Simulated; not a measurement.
## Run report: TiO$_{2}$, field-gradient calculation (part 2 of 2)

The same run, continued: TiO$_{2}$ (Pbca, 24 atoms in the cell); DFT, PBE, plane-wave PAW, default files, scalar-relativistic, no spin polarisation; cutoff 420 eV, 5×3×4 k-mesh, Fermi–Dirac smearing of 0.02 eV. The structure derives from an entry of the Crystallography Open Database.

Geometry of the input (Å; fractional positions):
```
5.1450  0.0000  0.0000
0.0000  9.1850  0.0000
0.0000  0.0000  5.4470
Ti 0.1270  0.1270  0.8870
Ti 0.6270  0.3730  0.1130
Ti 0.8730  0.6270  0.6130
Ti 0.3730  0.8730  0.3870
Ti 0.8730  0.8730  0.1130
Ti 0.3730  0.6270  0.8870
Ti 0.1270  0.3730  0.3870
Ti 0.6270  0.1270  0.6130
O  0.4650  0.2300  0.8950
O  0.9650  0.2700  0.1050
O  0.5350  0.7300  0.6050
O  0.0350  0.7700  0.3950
O  0.5350  0.7700  0.1050
O  0.0350  0.7300  0.8950
O  0.4650  0.2700  0.3950
O  0.9650  0.2300  0.6050
O  0.8200  0.0100  0.8450
O  0.3200  0.4900  0.1550
O  0.1800  0.5100  0.6550
O  0.6800  0.9900  0.3450
O  0.1800  0.9900  0.1550
O  0.6800  0.5100  0.8450
O  0.8200  0.4900  0.3450
O  0.3200  0.0100  0.6550
```

Log, continued:
```
--- PAW observables at the nuclei: V_zz in 10²¹ V/m², potentials from the cell's mean, atoms counted from 1 ---
  atom   1  Ti V_zz =    +1.375937   η = 0.1896   by run symmetry: allowed   C_q = +8.2177 MHz
            electrostatic potential = -2526.644211 V   contact ρ = 56792.096217 e/Å³
  atom   2  Ti V_zz =    +1.375937   η = 0.1896   by run symmetry: allowed   C_q = +8.2177 MHz
            electrostatic potential = -2526.644211 V   contact ρ = 56792.096217 e/Å³
  atom   3  Ti V_zz =    +1.375937   η = 0.1896   by run symmetry: allowed   C_q = +8.2177 MHz
            electrostatic potential = -2526.644211 V   contact ρ = 56792.096217 e/Å³
  atom   4  Ti V_zz =    +1.375937   η = 0.1896   by run symmetry: allowed   C_q = +8.2177 MHz
            electrostatic potential = -2526.644211 V   contact ρ = 56792.096217 e/Å³
  atom   5  Ti V_zz =    +1.375937   η = 0.1896   by run symmetry: allowed   C_q = +8.2177 MHz
            electrostatic potential = -2526.644211 V   contact ρ = 56792.096217 e/Å³
  atom   6  Ti V_zz =    +1.375937   η = 0.1896   by run symmetry: allowed   C_q = +8.2177 MHz
            electrostatic potential = -2526.644211 V   contact ρ = 56792.096217 e/Å³
  atom   7  Ti V_zz =    +1.375937   η = 0.1896   by run symmetry: allowed   C_q = +8.2177 MHz
            electrostatic potential = -2526.644211 V   contact ρ = 56792.096217 e/Å³
  atom   8  Ti V_zz =    +1.375937   η = 0.1896   by run symmetry: allowed   C_q = +8.2177 MHz
            electrostatic potential = -2526.644211 V   contact ρ = 56792.096217 e/Å³
  atom   9  O  V_zz =    +2.402260   η = 0.7349   by run symmetry: allowed   C_q = -1.4858 MHz
            electrostatic potential = -624.304264 V   contact ρ = 2157.408079 e/Å³
  atom  10  O  V_zz =    +2.402260   η = 0.7349   by run symmetry: allowed   C_q = -1.4858 MHz
            electrostatic potential = -624.304264 V   contact ρ = 2157.408079 e/Å³
  atom  11  O  V_zz =    +2.402260   η = 0.7349   by run symmetry: allowed   C_q = -1.4858 MHz
            electrostatic potential = -624.304264 V   contact ρ = 2157.408079 e/Å³
  atom  12  O  V_zz =    +2.402260   η = 0.7349   by run symmetry: allowed   C_q = -1.4858 MHz
            electrostatic potential = -624.304264 V   contact ρ = 2157.408079 e/Å³
  atom  13  O  V_zz =    +2.402260   η = 0.7349   by run symmetry: allowed   C_q = -1.4858 MHz
            electrostatic potential = -624.304264 V   contact ρ = 2157.408079 e/Å³
  atom  14  O  V_zz =    +2.402260   η = 0.7349   by run symmetry: allowed   C_q = -1.4858 MHz
            electrostatic potential = -624.304264 V   contact ρ = 2157.408079 e/Å³
  atom  15  O  V_zz =    +2.402260   η = 0.7349   by run symmetry: allowed   C_q = -1.4858 MHz
            electrostatic potential = -624.304264 V   contact ρ = 2157.408079 e/Å³
  atom  16  O  V_zz =    +2.402260   η = 0.7349   by run symmetry: allowed   C_q = -1.4858 MHz
            electrostatic potential = -624.304264 V   contact ρ = 2157.408079 e/Å³
  atom  17  O  V_zz =    +2.110129   η = 0.4725   by run symmetry: allowed   C_q = -1.3052 MHz
            electrostatic potential = -624.147276 V   contact ρ = 2157.579139 e/Å³
  atom  18  O  V_zz =    +2.110129   η = 0.4725   by run symmetry: allowed   C_q = -1.3052 MHz
            electrostatic potential = -624.147276 V   contact ρ = 2157.579139 e/Å³
  atom  19  O  V_zz =    +2.110129   η = 0.4725   by run symmetry: allowed   C_q = -1.3052 MHz
            electrostatic potential = -624.147276 V   contact ρ = 2157.579139 e/Å³
  atom  20  O  V_zz =    +2.110129   η = 0.4725   by run symmetry: allowed   C_q = -1.3052 MHz
            electrostatic potential = -624.147276 V   contact ρ = 2157.579139 e/Å³
  atom  21  O  V_zz =    +2.110129   η = 0.4725   by run symmetry: allowed   C_q = -1.3052 MHz
            electrostatic potential = -624.147276 V   contact ρ = 2157.579139 e/Å³
  atom  22  O  V_zz =    +2.110129   η = 0.4725   by run symmetry: allowed   C_q = -1.3052 MHz
            electrostatic potential = -624.147276 V   contact ρ = 2157.579139 e/Å³
  atom  23  O  V_zz =    +2.110129   η = 0.4725   by run symmetry: allowed   C_q = -1.3052 MHz
            electrostatic potential = -624.147276 V   contact ρ = 2157.579139 e/Å³
  atom  24  O  V_zz =    +2.110129   η = 0.4725   by run symmetry: allowed   C_q = -1.3052 MHz
            electrostatic potential = -624.147276 V   contact ρ = 2157.579139 e/Å³
--- Band table (eV; the first three rows and the last of 18) ---
  k-point 0: bands = ["-48.1943", "-48.1862", "-48.1703", "-48.1623", "-48.1505", "-48.1493", "-48.1304", "-48.1291", "-24.6933", "-24.6675", "-24.6559", "-24.6103", "-24.6057", "-24.5788", "-24.5184", "-24.4843", "-24.4645", "-24.4503", "-24.4457", "-24.4231", "-24.4220", "-24.3980", "-24.3889", "-24.3505", "-24.3427", "-24.3425", "-24.3129", "-24.3112", "-24.3039", "-24.2943", "-24.2921", "-24.2878", "-9.5450", "-8.9077", "-8.7650", "-8.5428", "-8.3203", "-8.3048", "-8.2991", "-8.2862", "-8.0685", "-8.0351", "-7.9847", "-7.9610", "-7.8973", "-7.8277", "-7.7566", "-7.7140", "3.3855", "3.3964", "3.7466", "3.7633", "3.9208", "3.9301", "3.9586", "4.0210", "4.1696", "4.1722", "4.2883", "4.2950", "4.3404", "4.4697", "4.4862", "4.7636", "4.8108", "4.9993", "5.0981", "5.1083", "5.1253", "5.1411", "5.4704", "5.5855", "5.7463", "5.8743", "5.9416", "6.0099", "6.0963", "6.1101", "6.4355", "6.4590", "6.5062", "6.5946", "6.9105", "6.9256", "7.0907", "7.2095", "7.5161", "7.6427", "7.7133", "7.7746", "7.7800", "7.8345", "7.8638", "7.9300", "8.0040", "8.2484", "10.3983", "11.0722", "11.1273", "11.1377", "11.1492", "11.1677", "11.2054", "11.2875", "11.4473", "11.6765", "11.6819", "11.7289", "11.7638", "11.8152", "11.8319", "11.9212", "11.9245", "12.0457", "12.0874", "12.1065", "12.3667", "12.4037", "12.7226", "12.9383"]
  k-point 1: bands = ["-48.1910", "-48.1847", "-48.1742", "-48.1704", "-48.1458", "-48.1431", "-48.1318", "-48.1314", "-24.6894", "-24.6669", "-24.6575", "-24.6434", "-24.5809", "-24.5525", "-24.5154", "-24.5028", "-24.4640", "-24.4597", "-24.4439", "-24.4359", "-24.4128", "-24.3970", "-24.3884", "-24.3632", "-24.3385", "-24.3343", "-24.3216", "-24.3161", "-24.2968", "-24.2903", "-24.2899", "-24.2848", "-9.3928", "-8.9234", "-8.8376", "-8.5451", "-8.4559", "-8.3275", "-8.3264", "-8.2360", "-8.0793", "-7.9991", "-7.9494", "-7.9055", "-7.8858", "-7.8243", "-7.8044", "-7.7494", "3.4819", "3.5373", "3.6201", "3.6783", "3.8055", "3.8288", "3.9416", "4.2185", "4.2252", "4.3679", "4.3719", "4.4045", "4.4062", "4.6041", "4.6403", "4.6978", "4.7042", "4.8446", "5.1564", "5.1770", "5.1849", "5.3482", "5.4284", "5.4939", "5.6261", "5.7783", "5.9137", "5.9944", "6.1241", "6.4235", "6.4616", "6.5837", "6.6603", "6.7651", "6.9114", "7.0023", "7.1020", "7.1447", "7.2111", "7.2863", "7.3238", "7.4888", "7.5596", "7.7077", "7.7720", "7.7720", "7.8728", "8.0848", "10.9256", "11.0083", "11.1246", "11.1471", "11.1967", "11.2672", "11.2786", "11.3220", "11.3520", "11.5467", "11.5591", "11.5954", "11.7254", "11.8727", "11.8935", "12.0676", "12.1067", "12.1807", "12.1889", "12.2645", "12.2951", "12.4460", "12.4647", "12.8265"]
  k-point 2: bands = ["-48.1821", "-48.1821", "-48.1804", "-48.1804", "-48.1377", "-48.1377", "-48.1360", "-48.1360", "-24.6745", "-24.6745", "-24.6621", "-24.6621", "-24.5380", "-24.5380", "-24.5243", "-24.5243", "-24.4650", "-24.4650", "-24.4493", "-24.4493", "-24.3975", "-24.3975", "-24.3829", "-24.3829", "-24.3281", "-24.3281", "-24.3273", "-24.3273", "-24.2905", "-24.2905", "-24.2839", "-24.2839", "-8.9984", "-8.9984", "-8.9169", "-8.9169", "-8.3640", "-8.3640", "-8.2762", "-8.2762", "-7.9724", "-7.9724", "-7.9504", "-7.9504", "-7.8411", "-7.8411", "-7.8143", "-7.8143", "3.5636", "3.5636", "3.6499", "3.6499", "3.9327", "3.9327", "3.9335", "3.9335", "4.2896", "4.2896", "4.3842", "4.3842", "4.5398", "4.5398", "4.6813", "4.6813", "4.9938", "4.9938", "5.0330", "5.0330", "5.6659", "5.6659", "5.6957", "5.6957", "5.7311", "5.7311", "6.0674", "6.0674", "6.0904", "6.0904", "6.2013", "6.2013", "6.5231", "6.5231", "6.8324", "6.8324", "7.2175", "7.2175", "7.2243", "7.2243", "7.3874", "7.3874", "7.5436", "7.5436", "7.6205", "7.6205", "7.6835", "7.6835", "11.0280", "11.0280", "11.0535", "11.0535", "11.2990", "11.2990", "11.3329", "11.3329", "11.6022", "11.6022", "11.6608", "11.6608", "11.7526", "11.7526", "11.9872", "11.9872", "12.1090", "12.1090", "12.2930", "12.2930", "12.4328", "12.4328", "12.5646", "12.5646"]
  k-point 17: bands = ["-48.1718", "-48.1718", "-48.1714", "-48.1714", "-48.1468", "-48.1468", "-48.1463", "-48.1463", "-24.6445", "-24.6445", "-24.6324", "-24.6324", "-24.5816", "-24.5816", "-24.5636", "-24.5636", "-24.4538", "-24.4538", "-24.4507", "-24.4507", "-24.3706", "-24.3706", "-24.3616", "-24.3616", "-24.3381", "-24.3381", "-24.3312", "-24.3312", "-24.2992", "-24.2992", "-24.2987", "-24.2987", "-8.8019", "-8.8019", "-8.7614", "-8.7614", "-8.3646", "-8.3646", "-8.3358", "-8.3358", "-8.0900", "-8.0900", "-8.0550", "-8.0550", "-7.8859", "-7.8859", "-7.8707", "-7.8707", "3.5482", "3.5482", "3.6426", "3.6426", "3.8073", "3.8073", "3.9387", "3.9387", "4.3807", "4.3807", "4.4559", "4.4559", "4.5576", "4.5576", "4.6817", "4.6817", "5.1197", "5.1197", "5.2332", "5.2332", "5.4826", "5.4826", "5.5961", "5.5961", "5.8597", "5.8597", "6.0116", "6.0116", "6.2400", "6.2400", "6.4091", "6.4091", "6.6183", "6.6183", "6.7292", "6.7292", "6.9578", "6.9578", "7.0336", "7.0336", "7.2750", "7.2750", "7.3441", "7.3441", "7.6623", "7.6623", "7.7521", "7.7521", "11.0779", "11.0779", "11.2045", "11.2045", "11.3013", "11.3013", "11.3997", "11.3997", "11.5081", "11.5081", "11.5573", "11.5573", "11.8949", "11.8949", "11.9261", "11.9261", "12.2276", "12.2276", "12.3223", "12.3223", "12.3605", "12.3605", "12.4236", "12.4236"]
--- Löwdin populations: 24 sites ---
  site symbol       q [e]
     0     Ti     10.6484
     1     Ti     10.6484
     2     Ti     10.6484
     3     Ti     10.6484
     4     Ti     10.6484
     5     Ti     10.6484
     6     Ti     10.6484
     7     Ti     10.6484
     8      O      6.6647
     9      O      6.6647
    10      O      6.6647
    11      O      6.6647
    12      O      6.6647
    13      O      6.6647
    14      O      6.6647
    15      O      6.6647
    16      O      6.6078
    17      O      6.6078
    18      O      6.6078
    19      O      6.6078
    20      O      6.6078
    21      O      6.6078
    22      O      6.6078
    23      O      6.6078
  spilling = 0.003296 (of n_electrons = 192.000000)
```

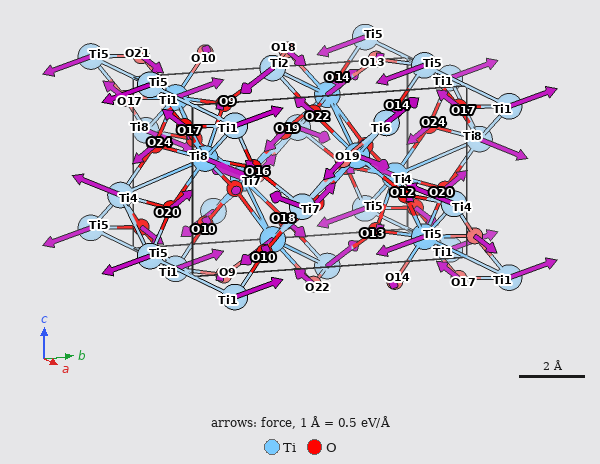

Fig. 1: Forces on the atoms as pink arrows (ball-and-stick view of the cell of the calculation, seen slightly off an axis; neighbours outside the cell are drawn fainter; atoms are numbered from 1 in the order of the input). The largest act on all 8 Ti atoms (0.82 eV/Å); O17, O18, O19, O20, O21, O22 and 2 more (0.47 eV/Å). The geometry is not a stationary point of this energy.

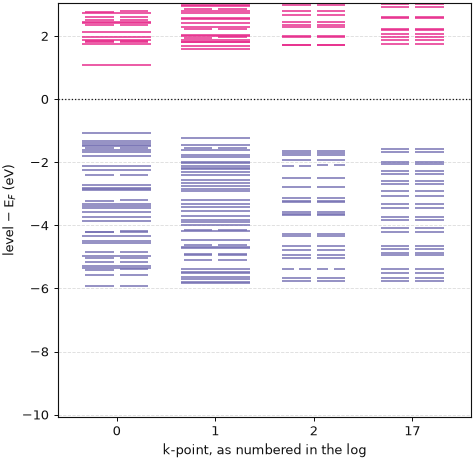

Fig. 2: Kohn–Sham levels near the Fermi level (dotted) at the few k-points that the log prints; levels within 0.02 eV of each other stand side by side. Among these points the highest filled and lowest empty levels are 2.15 eV apart, which is the gap on the mesh.

Summary:

```tsv
quantity	value
outcome	converged
space group (tolerance 0.01 Å)	Pbca (61)
electrons treated	192
free energy	−29109.2181 eV
Fermi energy	9.322 eV
gap on the k-point mesh	2.15 eV
pressure	5.39 GPa
field gradient V_zz (10²¹ V/m²)	Ti 1.38, Ti 1.38, Ti 1.38, Ti 1.38, Ti 1.38, Ti 1.38, Ti 1.38, Ti 1.38 (the first 8 of 24 sites)
largest force (length of the vector)	0.824 eV/Å
wall time	22 s
peak memory	0.84 GiB
```

Remarks:

The cell is under a pressure of 5.4 GPa at this level, so it is not at its volume of zero pressure.

Hardware used: one thread of AMD EPYC 9R45 (Zen 5). The host was shared with other jobs. The program was a development build.
